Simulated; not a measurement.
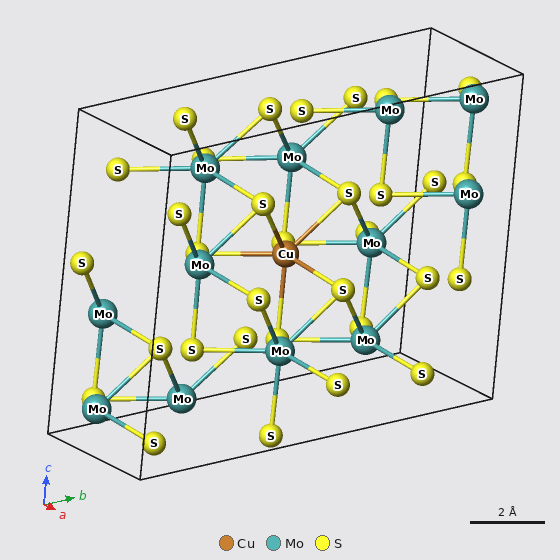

Structure drawing (ball-and-stick), viewed slightly off an axis. Lines trace the edges of the supercell. The host is MoS$_{2}$, in a cell of 39 sites, and the cell is neutral.

> Describe the defect.

Copper on a molybdenum site (a substitutional impurity). It is bonded to six S in a trigonal prismatic arrangement at about 2.4 Å. Some metal-metal contacts may not be counted.

The numbers come from an electronic-structure code, DFT PBE, scalar-relativistic, plane waves, PAW, using plane-wave cutoff 420 eV, k-mesh 2×2×2, Gaussian smearing of 0.01 eV, collinear spins.

> Is the defect spin-polarised?

Yes, a net moment of 5.0 μB per cell in this solution.

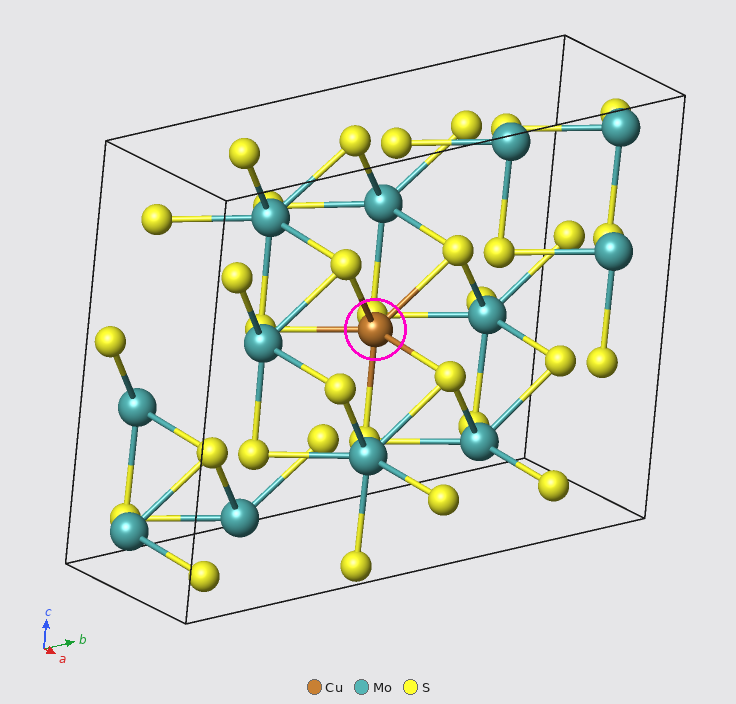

The same cell with a ring at the defect's site.

The atoms were relaxed in the host's cell with DFT PBE, scalar-relativistic, plane waves, PAW.

The PBE relaxation behind this (39 atoms in its input) took 10 min (wall time) on 4 threads of AMD EPYC (Zen 3), with a peak memory of 3.5 GiB. The machine was shared, and the program was a development build.
